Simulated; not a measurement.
**Geometry relaxation of MoS2 (part 2 of 2)**

The same run, continued: MoS2 (R3m, 3 atoms in the cell); DFT PBEsol, scalar-relativistic, plane waves, PAW, no spin polarisation; cutoff 420 eV, 12×12×12 k-mesh, Gaussian smearing of 0.02 eV. The structure derives from an entry of the Crystallography Open Database.

Geometry of the input (Å; fractional positions):
```
0.0000  -1.8147  6.2270
1.5716  0.9074  6.2270
-1.5716  0.9074  6.2270
Mo 0.6667  0.6667  0.6667
S  0.2499  0.2499  0.2499
S  0.4168  0.4168  0.4168
```

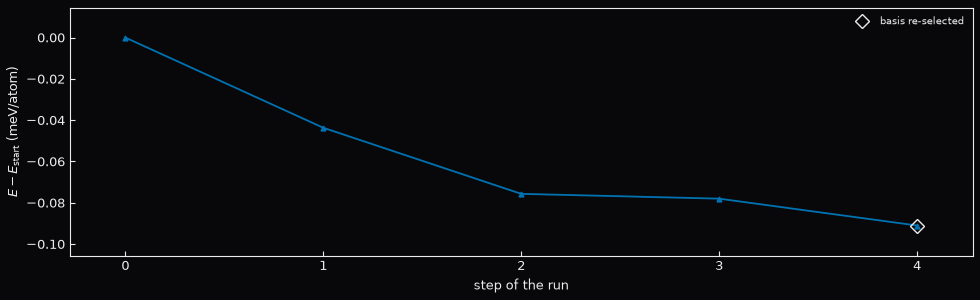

Fig. 1: Progress of the relaxation, step by step (the first geometry is step 0 here and step 1 in the log).

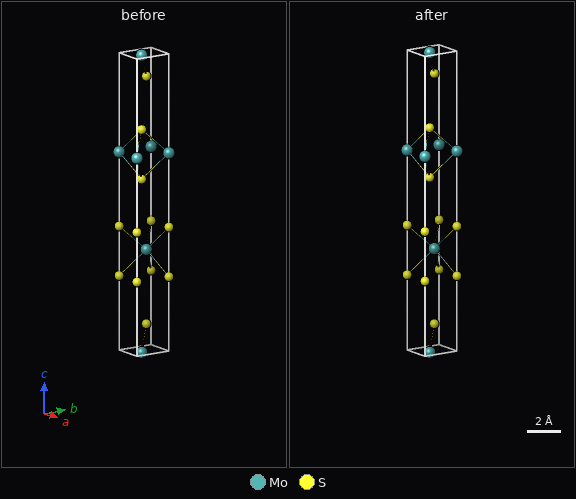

Fig. 2: Before (left) and after (right) the relaxation, at one scale (ball-and-stick view of the cell 3 times as large as that of the calculation, set on its symmetry axes, seen slightly off an axis). The energy falls by 0.1 meV per atom in 3 geometry steps. The largest force component goes from 0.015 to 0.0012 eV/Å. Pressure: 0.03 GPa at the start and −0.01 GPa at the end. The largest moves relative to the cell, 0.014 Å, are those of S2 and S3. Mo stays in place. The volume changes by +0.9 %, with a = b stay at 3.143 Å, c 18.681 → 18.850 Å (+0.9 %). The space group stays R3m (No. 160). A last SCF at the same geometry on a re-selected plane-wave basis shifts the energy by next to nothing (0.0 meV per atom). (Atoms are counted from 1 in the order of the input.)

```
basis re-selected at this cell: Δ(F+E_penalty+E_count) = -3.928e-5 eV, ΔP = +0.000 GPa vs the last step (what re-selecting the basis moved, of the pressure what is left beyond the Pulay correction that the steps carried, after the strain that the cell walked since its last selection, with what the two solves' SCF thresholds leave and, on support functions, any second-order correction that the steps lacked; it is no measure of the basis error at this ecutwfc). This SCF's stress stands 6.71e-3 GPa from its target on what of the cell is left free (relax.cell.stress_tol is 5.00e-2 GPa) and its largest allowed force component is 1.25e-3 eV/Å (relax.f_tol is 5.00e-3 eV/Å): within both
SCF converged after 5 iterations
Free energy (F): -6670.167980 eV
Harris-Foulkes:  -6670.167980 eV  (|F-HF|=6.58e-10)
Internal energy: -6670.167980 eV  (E = F + TS)
E sigma→0 (E₀):  -6670.167980 eV
Fermi energy:    11.175811 eV
--- Per-component energies (eV) ---
  E_band       = -160.353019
  E_kinetic    = 656.654300
  E_local      = -2059.197435  (includes V_loc(G=0)·N_el)
  E_nonlocal   = 201.442514
  E_hartree    = 800.128653
  E_xc         = -375.822435
  E_vxc        = -404.767851  (∫ρ·V_xc dr)
  E_paw        = -4311.916887  (= ΣΔE_a)
  E_vpaw       = -154.741958  (= ΣTr[D̂ρ^β])
  E_aug_tail   = 0.000030  (compensation charges beyond the density's cutoff)
  E_ewald      = -1581.789919
  E_core_change = 0.333198  (= ΣΔE_core)
  E_smearing   = -0.000000  (= −TS)
  E_closure    = 0.000000  (closes the sum)
  Σ components = -6670.167980   (vs F -6670.167980, Δ=0.00e0)
--- Forces (eV/Å), atoms counted from 1 ---
  atom   1  Mo    -0.00000000     0.00000000     0.00031341
  atom   2  S      0.00000000     0.00000000     0.00093397
  atom   3  S     -0.00000000     0.00000000    -0.00124748
  max |Σ_I F_I| component: 1.02e-7 eV/Å
--- Stress (GPa, compression-positive) ---
       -0.005907      -0.000000       0.000000
       -0.000000      -0.005907      -0.000000
        0.000000      -0.000000      -0.006705
  P = ⅓ Tr σ = -0.0062 GPa (-0.062 kbar)
--- Band table (eV; the first three rows and the last of 189) ---
  k-point 0: bands = ["-50.6461", "-24.8530", "-24.5887", "-24.5887", "-4.2843", "-2.6445", "3.8238", "7.4382", "7.4382", "8.5780", "8.5780", "9.3510", "9.5181", "12.8973", "12.8973", "13.2653", "13.2653"]
  k-point 1: bands = ["-50.6431", "-24.8471", "-24.6184", "-24.5954", "-4.1731", "-2.6072", "3.9534", "7.1990", "7.5537", "8.1189", "8.4034", "9.4514", "9.6557", "12.7988", "12.8945", "13.0722", "13.1558"]
  k-point 2: bands = ["-50.6349", "-24.8311", "-24.6988", "-24.6137", "-3.8558", "-2.5010", "4.2886", "6.6464", "7.3614", "7.8763", "7.9950", "9.3888", "9.6133", "12.2366", "12.8665", "12.9072", "13.4969"]
  k-point 188: bands = ["-50.6461", "-24.8531", "-24.5887", "-24.5887", "-4.0764", "-2.9971", "4.6964", "7.2701", "7.4275", "7.4275", "8.5990", "8.5990", "10.6733", "12.9722", "12.9722", "13.1605", "13.1605"]
--- Relaxed structure (4 steps of the walk, 4 accepted, 1 SCFs on fresh bases) ---
  F+E_penalty+E_count = -6670.16798041 eV   max|allowed force component| = 1.247e-3 eV/Å   (the final SCF, on the basis selected at the relaxed cell)
  cell:  # Å, volume = 53.7576 Å³
    - [-8.49906365021279e-34, -1.814681655258376, 6.283290435783902]
    - [1.571560413235349, 0.907340827629188, 6.283290435783902]
    - [-1.571560413235349, 0.907340827629188, 6.283290435783902]
  atoms:
    - { symbol: Mo, position: [0.6666983293803231, 0.6666983293803231, 0.6666983293803231] }
    - { symbol: S, position: [0.2506895738142312, 0.2506895738142312, 0.2506895738142312] }
    - { symbol: S, position: [0.4160120968054457, 0.4160120968054457, 0.4160120968054457] }
```

### Trajectory as extended XYZ (Å, eV, eV/Å), 5 frames, from step=1 to step=5
```
3
Lattice="0.0000 -1.8147 6.2270 1.5716 0.9074 6.2270 -1.5716 0.9074 6.2270" Properties=species:S:1:pos:R:3:forces:R:3 step=1 energy=-6670.16771 pressure_GPa=0.03
Mo    0.0000    0.0000   12.4547    0.0000   0.0000  -0.0014
S     0.0000    0.0000    4.6689    0.0000   0.0000   0.0148
S     0.0000    0.0000    7.7857    0.0000   0.0000  -0.0133
3
Lattice="0.0000 -1.8159 6.2527 1.5726 0.9080 6.2527 -1.5726 0.9080 6.2527" Properties=species:S:1:pos:R:3:forces:R:3 step=2 energy=-6670.16784 pressure_GPa=0.01
Mo    0.0000    0.0000   12.5061    0.0000   0.0000  -0.0009
S     0.0000    0.0000    4.6967    0.0000   0.0000  -0.0158
S     0.0000    0.0000    7.8094    0.0000   0.0000   0.0166
3
Lattice="0.0000 -1.8148 6.2731 1.5717 0.9074 6.2731 -1.5717 0.9074 6.2731" Properties=species:S:1:pos:R:3:forces:R:3 step=3 energy=-6670.16793 pressure_GPa=0.04
Mo    0.0000    0.0000   12.5468    0.0000   0.0000  -0.0002
S     0.0000    0.0000    4.7159    0.0000   0.0000  -0.0087
S     0.0000    0.0000    7.8309    0.0000   0.0000   0.0087
3
Lattice="0.0000 -1.8147 6.2833 1.5716 0.9073 6.2833 -1.5716 0.9073 6.2833" Properties=species:S:1:pos:R:3:forces:R:3 step=4 energy=-6670.16794 pressure_GPa=-0.01
Mo    0.0000    0.0000   12.5672    0.0000   0.0000   0.0003
S     0.0000    0.0000    4.7255    0.0000   0.0000   0.0009
S     0.0000    0.0000    7.8418    0.0000   0.0000  -0.0012
3
Lattice="0.0000 -1.8147 6.2833 1.5716 0.9073 6.2833 -1.5716 0.9073 6.2833" Properties=species:S:1:pos:R:3:forces:R:3 step=5 energy=-6670.16798 pressure_GPa=-0.01
Mo    0.0000    0.0000   12.5672    0.0000   0.0000   0.0003
S     0.0000    0.0000    4.7255    0.0000   0.0000   0.0009
S     0.0000    0.0000    7.8418    0.0000   0.0000  -0.0012
```

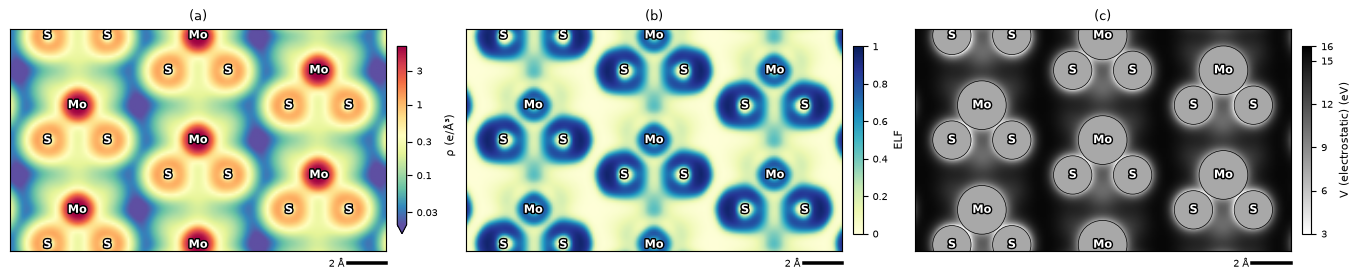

Fig. 3: (a) valence electron density; (b) electron localisation function; (c) electrostatic potential energy of an electron on the (110) plane of the conventional cell. Grey discs, where drawn, cover atomic cores. Mo–S (2.39 Å): ρ is about 0.62 e/Å³ halfway; the ELF is about 0.45 at the midpoint. Away from the nuclei the density in this plane falls to 0.01 e/Å³ at its lowest. The strong features right at Mo lie inside the PAW spheres (semicore, d or f shells) and say nothing about bonding. Outside the cores the potential energy rises away from the atoms and is highest about 2.4 Å from the nearest atoms; outside the discs it spans about 12 eV, and its zero is arbitrary. Core electrons are frozen (PAW), so the fields are smoothed inside the atomic spheres.

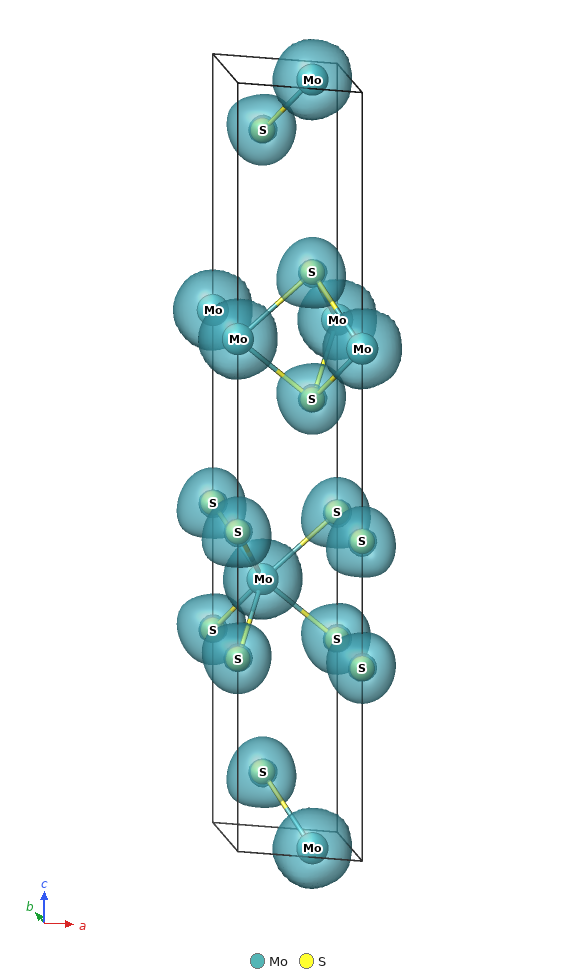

Fig. 4: Isosurface of the valence electron density at 0.8 e/Å³ (cyan), seen slightly off an axis. Sticks mark near contacts. The outline is the cell set on symmetry axes. At this value the density breaks into separate islands; it holds about 55 % of the electrons treated as valence (semicore included). It is pinched off along the Mo–S (2.39 Å) contacts. On the grid the lowest density along these lines, outside the cores, is 0.62 e/Å³ (Mo–S, 2.39 Å).

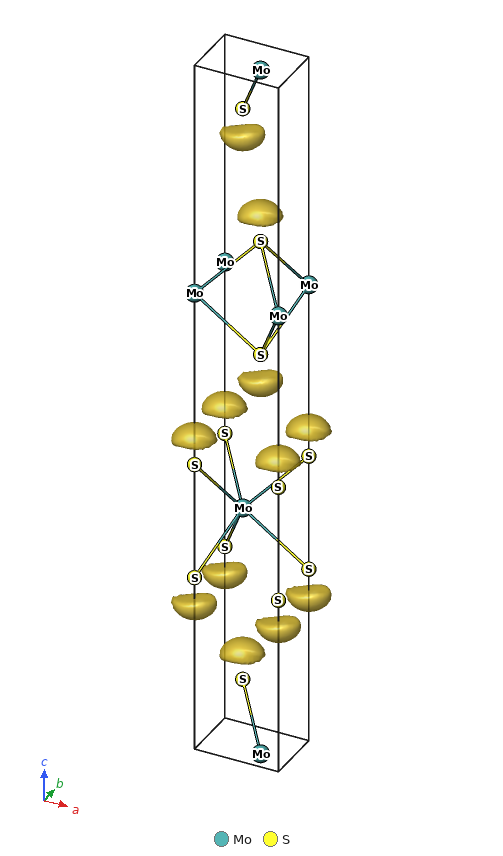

Fig. 5: Isosurface of the ELF at 0.9 (yellow), seen slightly off an axis. Core shells and regions of very low density are left out. Sticks mark near contacts. The outline is the cell set on symmetry axes. Profiles from the grid: Mo–S (2.39 Å): the ELF is about 0.45 at the midpoint.

Cost: a run of the PBEsol cell relaxation behind this (3 atoms in its input) took 5.3 min of wall time on one thread of Intel Xeon at 2.5 GHz (Skylake/Cascade Lake), with a peak memory of 0.51 GiB. The command was `dft run input.yaml --threads 1 --pin off --max-ram 2560MiB --backend cpu --events-out ev --progress --plain --runs-dir out`. The host was shared, so the time is rough. The program was a development build.
